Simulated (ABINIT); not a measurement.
## Run report: KZnF3, optical-spectrum calculation (part 2 of 2)

Continued. System: KZnF3 (5 atoms in the cell). Method: Kohn-Sham DFT of a periodic cell, LDA, PseudoDojo NC SR LDA v0.4.1 standard, no spin polarisation (ABINIT 10.8.3); cutoff 979.61 eV, 8×8×8 k-mesh, fixed occupations. The structure derives from an entry of the Crystallography Open Database.

Geometry of the input (Å; fractional positions):
```
4.0500  0.0000  0.0000
0.0000  4.0500  0.0000
0.0000  0.0000  4.0500
Zn 0.5000  0.5000  0.5000
K  0.0000  0.0000  0.0000
F  0.5000  0.0000  0.5000
F  0.0000  0.5000  0.5000
F  0.5000  0.5000  0.0000
```

Output, continued:
```
--- !ResultsGS
iteration_state: {dtset: 1, }
comment   : Summary of ground state results
lattice_vectors:
- [  7.6533908,   0.0000000,   0.0000000, ]
- [  0.0000000,   7.6533908,   0.0000000, ]
- [  0.0000000,   0.0000000,   7.6533908, ]
lattice_lengths: [   7.65339,    7.65339,    7.65339, ]
lattice_angles: [ 90.000,  90.000,  90.000, ] # degrees, (23, 13, 12)
lattice_volume:   4.4829270E+02
convergence: {deltae: -1.154E-11, res2:  7.605E-14, residm:  9.598E-17, diffor: null, }
etotal    :  -3.12792366E+02
entropy   :   0.00000000E+00
fermie    :   5.48079959E-02
cartesian_stress_tensor: # hartree/bohr^3
- [  2.49264691E-04,   0.00000000E+00,   0.00000000E+00, ]
- [  0.00000000E+00,   2.49264691E-04,   0.00000000E+00, ]
- [  0.00000000E+00,   0.00000000E+00,   2.49264691E-04, ]
pressure_GPa:  -7.3336E+00
xred      :
- [  5.0000E-01,   5.0000E-01,   5.0000E-01, Zn]
- [  0.0000E+00,   0.0000E+00,   0.0000E+00,  K]
- [  5.0000E-01,   0.0000E+00,   5.0000E-01,  F]
- [  0.0000E+00,   5.0000E-01,   5.0000E-01,  F]
- [  5.0000E-01,   5.0000E-01,   0.0000E+00,  F]
cartesian_forces: # hartree/bohr
- [ -0.00000000E+00,  -0.00000000E+00,  -0.00000000E+00, ]
- [ -0.00000000E+00,  -0.00000000E+00,  -0.00000000E+00, ]
- [ -0.00000000E+00,  -0.00000000E+00,  -0.00000000E+00, ]
- [ -0.00000000E+00,  -0.00000000E+00,  -0.00000000E+00, ]
- [ -0.00000000E+00,  -0.00000000E+00,  -0.00000000E+00, ]
force_length_stats: {min:   0.00000000E+00, max:   0.00000000E+00, mean:   0.00000000E+00, }
...

 Integrated electronic density in atomic spheres:
 ------------------------------------------------
 Atom  Sphere_radius  Integrated_density
    1        2.00000         18.08216180
    2        2.00000          6.91962525
    3        2.00000          7.03593111
    4        2.00000          7.03593111
    5        2.00000          7.03593111
================================================================================

 ----iterations are completed or convergence reached----

 Mean square residual over all n,k,spin=   19.240E-19; max=  95.977E-18
 reduced coordinates (array xred) for    5 atoms
       0.500000000000      0.500000000000      0.500000000000
       0.000000000000      0.000000000000      0.000000000000
       0.500000000000      0.000000000000      0.500000000000
       0.000000000000      0.500000000000      0.500000000000
       0.500000000000      0.500000000000      0.000000000000
 rms dE/dt=  0.0000E+00; max dE/dt=  0.0000E+00; dE/dt below (all hartree)
    1       0.000000000000      0.000000000000      0.000000000000
    2       0.000000000000      0.000000000000      0.000000000000
    3       0.000000000000      0.000000000000      0.000000000000
    4       0.000000000000      0.000000000000      0.000000000000
    5       0.000000000000      0.000000000000      0.000000000000

 cartesian coordinates (angstrom) at end:
    1      2.02500000000000     2.02500000000000     2.02500000000000
    2      0.00000000000000     0.00000000000000     0.00000000000000
    3      2.02500000000000     0.00000000000000     2.02500000000000
    4      0.00000000000000     2.02500000000000     2.02500000000000
    5      2.02500000000000     2.02500000000000     0.00000000000000

 cartesian forces (hartree/bohr) at end:
    1     -0.00000000000000    -0.00000000000000    -0.00000000000000
    2     -0.00000000000000    -0.00000000000000    -0.00000000000000
    3     -0.00000000000000    -0.00000000000000    -0.00000000000000
    4     -0.00000000000000    -0.00000000000000    -0.00000000000000
    5     -0.00000000000000    -0.00000000000000    -0.00000000000000
 frms,max,avg= 0.0000000E+00 0.0000000E+00   0.000E+00  0.000E+00  0.000E+00 h/b

 cartesian forces (eV/Angstrom) at end:
    1     -0.00000000000000    -0.00000000000000    -0.00000000000000
    2     -0.00000000000000    -0.00000000000000    -0.00000000000000
    3     -0.00000000000000    -0.00000000000000    -0.00000000000000
    4     -0.00000000000000    -0.00000000000000    -0.00000000000000
    5     -0.00000000000000    -0.00000000000000    -0.00000000000000
 frms,max,avg= 0.0000000E+00 0.0000000E+00   0.000E+00  0.000E+00  0.000E+00 e/A
 length scales=  1.889726125908  1.889726125908  1.889726125908 bohr
              =  1.000000000000  1.000000000000  1.000000000000 angstroms
 Fermi (or HOMO) energy (hartree) =   0.05481   Average Vxc (hartree)=  -0.39668
 Eigenvalues (hartree) for nkpt=  20  k points:
 kpt#   1, nband= 25, wtk=  0.01563, kpt=  0.0625  0.0625  0.0625 (reduced coord)
  -4.41029   -2.74293   -2.74293   -2.74293   -0.91353   -0.71382   -0.69011   -0.69011
  -0.31438   -0.31438   -0.31388   -0.09561   -0.09561   -0.09491   -0.07347   -0.07347
  -0.07260   -0.05396   -0.05396   -0.01216   -0.01216   -0.01106   -0.00876   -0.00286
  -0.00286
 prteigrs : prtvol=0 or 1, do not print more k-points.

--- !EnergyTerms
iteration_state     : {dtset: 1, }
comment             : Components of total free energy in Hartree
kinetic             :  1.51372528127370E+02
hartree             :  1.22547630857830E+02
xc                  : -4.46668927803131E+01
Ewald energy        : -1.66106594764078E+02
psp_core            :  5.55274863810579E+00
local_psp           : -3.29277128282725E+02
non_local_psp       : -5.22146580310329E+01
total_energy        : -3.12792366234844E+02
total_energy_eV     : -8.51151389241069E+03
band_energy         : -3.45539171404515E+01
...

 Cartesian components of stress tensor (hartree/bohr^3)
  sigma(1 1)=  2.49264691E-04  sigma(3 2)=  0.00000000E+00
  sigma(2 2)=  2.49264691E-04  sigma(3 1)=  0.00000000E+00
  sigma(3 3)=  2.49264691E-04  sigma(2 1)=  0.00000000E+00

-Cartesian components of stress tensor (GPa)         [Pressure= -7.3336E+00 GPa]
- sigma(1 1)=  7.33362040E+00  sigma(3 2)=  0.00000000E+00
- sigma(2 2)=  7.33362040E+00  sigma(3 1)=  0.00000000E+00
- sigma(3 3)=  7.33362040E+00  sigma(2 1)=  0.00000000E+00

================================================================================
== DATASET  2 ==================================================================

--- !DatasetInfo
iteration_state: {dtset: 2, }
dimensions: {natom: 5, nkpt: 20, mband: 41, nsppol: 1, nspinor: 1, nspden: 1, mpw: 4665, }
cutoff_energies: {ecut:  36.0, pawecutdg:  -1.0, }
electrons: {nelect:   5.00000000E+01, charge:   0.00000000E+00, occopt:   1.00000000E+00, tsmear:   1.00000000E-02, }
meta: {optdriver: 0, ionmov: 0, optcell: 0, iscf: -2, paral_kgb: 0, }
...

 mkfilename : getden/=0, take file _DEN from output of DATASET   1.

 Exchange-correlation functional for the present dataset will be:
  LDA: Perdew-Wang 92 LSD fit to Ceperley-Alder data - ixc=7
  J.P.Perdew and Y.Wang, PRB 45, 13244 (1992)

 Real(R)+Recip(G) space primitive vectors, cartesian coordinates (Bohr,Bohr^-1):
 R(1)=  7.6533908  0.0000000  0.0000000  G(1)=  0.1306610  0.0000000  0.0000000
 R(2)=  0.0000000  7.6533908  0.0000000  G(2)=  0.0000000  0.1306610  0.0000000
 R(3)=  0.0000000  0.0000000  7.6533908  G(3)=  0.0000000  0.0000000  0.1306610
 Unit cell volume ucvol=  4.4829270E+02 bohr^3
 Angles (23,13,12)=  9.00000000E+01  9.00000000E+01  9.00000000E+01 degrees

 getcut: wavevector=  0.0000  0.0000  0.0000  ngfft=  45  45  45
         ecut(hartree)=     36.000   => boxcut(ratio)=   2.12854
--------------------------------------------------------------------------------

================================================================================
 Non-SCF case, kpt    1 (  0.06250  0.06250  0.06250), residuals and eigenvalues=
  3.76E-13  1.33E-13  1.59E-13  1.44E-13  9.92E-13  5.48E-13  4.26E-13  3.41E-13
  3.94E-13  3.56E-13  9.37E-13  4.14E-13  2.36E-13  9.11E-13  3.59E-13  4.78E-13
  4.09E-13  5.38E-13  8.43E-13  5.63E-13  2.15E-13  1.86E-13  2.42E-13  3.41E-13
  4.74E-13  5.43E-13  8.17E-13  4.94E-13  4.84E-13  2.70E-13  4.59E-13  2.37E-13
  8.17E-13  8.98E-13  6.10E-13  7.12E-13  9.54E-13  9.41E-13  5.62E-12  4.60E-12
  1.24E-05
 -4.4103E+00 -2.7429E+00 -2.7429E+00 -2.7429E+00 -9.1353E-01 -7.1382E-01
 -6.9011E-01 -6.9011E-01 -3.1438E-01 -3.1438E-01 -3.1388E-01 -9.5609E-02
 -9.5609E-02 -9.4907E-02 -7.3471E-02 -7.3471E-02 -7.2599E-02 -5.3957E-02
 -5.3957E-02 -1.2161E-02 -1.2161E-02 -1.1056E-02 -8.7589E-03 -2.8561E-03
 -2.8561E-03  2.0394E-01  3.7908E-01  3.7908E-01  3.9977E-01  4.6421E-01
  4.6442E-01  4.6442E-01  5.6877E-01  5.6877E-01  5.7867E-01  7.2947E-01
  7.5610E-01  7.5610E-01  7.8376E-01  7.8376E-01  8.6106E-01
 prteigrs : prtvol=0 or 1, do not print more k-points.

--- !ResultsGS
iteration_state: {dtset: 2, }
comment   : Summary of ground state results
lattice_vectors:
- [  7.6533908,   0.0000000,   0.0000000, ]
- [  0.0000000,   7.6533908,   0.0000000, ]
- [  0.0000000,   0.0000000,   7.6533908, ]
lattice_lengths: [   7.65339,    7.65339,    7.65339, ]
lattice_angles: [ 90.000,  90.000,  90.000, ] # degrees, (23, 13, 12)
lattice_volume:   4.4829270E+02
convergence: {deltae:  0.000E+00, res2:  0.000E+00, residm:  9.989E-13, diffor:  0.000E+00, }
etotal    :  -3.12792366E+02
entropy   :   0.00000000E+00
fermie    :   5.48079959E-02
cartesian_stress_tensor: null
pressure_GPa: null
xred      :
- [  5.0000E-01,   5.0000E-01,   5.0000E-01, Zn]
- [  0.0000E+00,   0.0000E+00,   0.0000E+00,  K]
- [  5.0000E-01,   0.0000E+00,   5.0000E-01,  F]
- [  0.0000E+00,   5.0000E-01,   5.0000E-01,  F]
- [  5.0000E-01,   5.0000E-01,   0.0000E+00,  F]
cartesian_forces: null
force_length_stats: {min: null, max: null, mean: null, }
...

 Integrated electronic density in atomic spheres:
 ------------------------------------------------
 Atom  Sphere_radius  Integrated_density
    1        2.00000         18.08216180
    2        2.00000          6.91962525
    3        2.00000          7.03593111
    4        2.00000          7.03593111
    5        2.00000          7.03593111
================================================================================

 ----iterations are completed or convergence reached----

 Mean square residual over all n,k,spin=   51.011E-14; max=  99.888E-14
 reduced coordinates (array xred) for    5 atoms
       0.500000000000      0.500000000000      0.500000000000
       0.000000000000      0.000000000000      0.000000000000
       0.500000000000      0.000000000000      0.500000000000
       0.000000000000      0.500000000000      0.500000000000
       0.500000000000      0.500000000000      0.000000000000

 cartesian coordinates (angstrom) at end:
    1      2.02500000000000     2.02500000000000     2.02500000000000
    2      0.00000000000000     0.00000000000000     0.00000000000000
    3      2.02500000000000     0.00000000000000     2.02500000000000
    4      0.00000000000000     2.02500000000000     2.02500000000000
    5      2.02500000000000     2.02500000000000     0.00000000000000
 length scales=  1.889726125908  1.889726125908  1.889726125908 bohr
              =  1.000000000000  1.000000000000  1.000000000000 angstroms
 Eigenvalues (hartree) for nkpt=  20  k points:
 kpt#   1, nband= 41, wtk=  0.01563, kpt=  0.0625  0.0625  0.0625 (reduced coord)
  -4.41029   -2.74293   -2.74293   -2.74293   -0.91353   -0.71382   -0.69011   -0.69011
  -0.31438   -0.31438   -0.31388   -0.09561   -0.09561   -0.09491   -0.07347   -0.07347
  -0.07260   -0.05396   -0.05396   -0.01216   -0.01216   -0.01106   -0.00876   -0.00286
  -0.00286    0.20394    0.37908    0.37908    0.39977    0.46421    0.46442    0.46442
   0.56877    0.56877    0.57867    0.72947    0.75610    0.75610    0.78376    0.78376
   0.86106
 prteigrs : prtvol=0 or 1, do not print more k-points.

================================================================================
== DATASET  3 ==================================================================

--- !DatasetInfo
iteration_state: {dtset: 3, }
dimensions: {natom: 5, nkpt: 20, mband: 37, nsppol: 1, nspinor: 1, nspden: 1, mpw: 4665, }
cutoff_energies: {ecut:  36.0, pawecutdg:  -1.0, }
electrons: {nelect:   5.00000000E+01, charge:   0.00000000E+00, occopt:   1.00000000E+00, tsmear:   1.00000000E-02, }
meta: {optdriver: 8, wfk_task: 7, }
...

 mkfilename : getwfk/=0, take file _WFK from output of DATASET   2.

 Exchange-correlation functional for the present dataset will be:
  LDA: Perdew-Wang 92 LSD fit to Ceperley-Alder data - ixc=7
  J.P.Perdew and Y.Wang, PRB 45, 13244 (1992)

--------------------------------------------------------------------------------

 Computation of velocity matrix elements (DDK)

 Parameters extracted from the Abinit header:
    ecut:     36.0
    nkpt:    512
    mband:   41
    nsppol:  1
    nspinor: 1
    useylm:  0
    inclvkb: 2
    bmin: 1, bmax: 41
    Computing diagonal and off-diagonal matrix elements
    Between band index bmin: 1, bmax: 41

== END DATASET(S) ==============================================================
================================================================================

 -outvars: echo values of variables after computation  --------
            acell      1.8897261259E+00  1.8897261259E+00  1.8897261259E+00 Bohr
           etotal1    -3.1279236623E+02
           etotal3     0.0000000000E+00
            fcart1    -0.0000000000E+00 -0.0000000000E+00 -0.0000000000E+00
                      -0.0000000000E+00 -0.0000000000E+00 -0.0000000000E+00
                      -0.0000000000E+00 -0.0000000000E+00 -0.0000000000E+00
                      -0.0000000000E+00 -0.0000000000E+00 -0.0000000000E+00
                      -0.0000000000E+00 -0.0000000000E+00 -0.0000000000E+00
            fcart3     0.0000000000E+00  0.0000000000E+00  0.0000000000E+00
                       0.0000000000E+00  0.0000000000E+00  0.0000000000E+00
                       0.0000000000E+00  0.0000000000E+00  0.0000000000E+00
                       0.0000000000E+00  0.0000000000E+00  0.0000000000E+00
                       0.0000000000E+00  0.0000000000E+00  0.0000000000E+00
            rprim      4.0500000000E+00  0.0000000000E+00  0.0000000000E+00
                       0.0000000000E+00  4.0500000000E+00  0.0000000000E+00
                       0.0000000000E+00  0.0000000000E+00  4.0500000000E+00
           strten1     2.4926469085E-04  2.4926469085E-04  2.4926469085E-04
                       0.0000000000E+00  0.0000000000E+00  0.0000000000E+00
           strten3     0.0000000000E+00  0.0000000000E+00  0.0000000000E+00
                       0.0000000000E+00  0.0000000000E+00  0.0000000000E+00
           xangst      2.0250000000E+00  2.0250000000E+00  2.0250000000E+00
                       0.0000000000E+00  0.0000000000E+00  0.0000000000E+00
                       2.0250000000E+00  0.0000000000E+00  2.0250000000E+00
                       0.0000000000E+00  2.0250000000E+00  2.0250000000E+00
                       2.0250000000E+00  2.0250000000E+00  0.0000000000E+00
             xred      5.0000000000E-01  5.0000000000E-01  5.0000000000E-01
                       0.0000000000E+00  0.0000000000E+00  0.0000000000E+00
                       5.0000000000E-01  0.0000000000E+00  5.0000000000E-01
                       0.0000000000E+00  5.0000000000E-01  5.0000000000E-01
                       5.0000000000E-01  5.0000000000E-01  0.0000000000E+00
 Calculation completed.
```

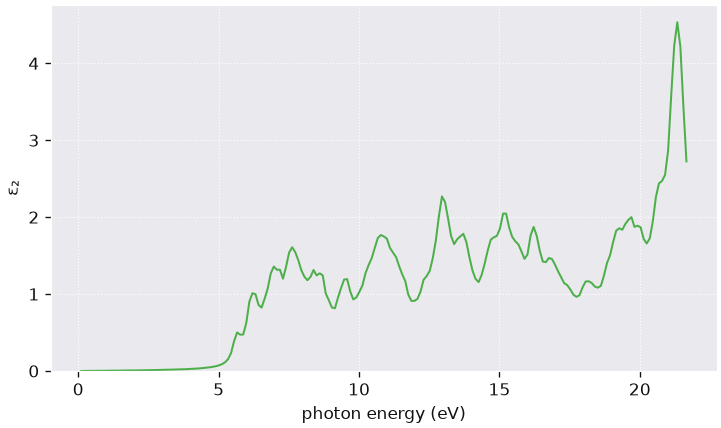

Fig. 1: Imaginary part of the dielectric function (first component that the program prints). The highest peak, 4.5, lies at 21.33 eV.

Results in brief:

```tsv
quantity	value
outcome	converged
space group (tolerance 0.01 Å)	Pm-3m (221)
electrons treated	50
free energy	−8511.5139 eV
Fermi energy	1.491 eV
pressure	−7.33 GPa
largest force (length of the vector)	under 0.001 eV/Å
wall time	8.1 min
peak memory	1.7 GiB
```

Notes:

Points of doubt noted for this run: cutoff too low for stress. The cell is under a tension of 7.3 GPa at this level, so it is not at its volume of zero pressure.

Hardware used: one thread of Intel Xeon at 2.7 GHz. The host was shared with other jobs.
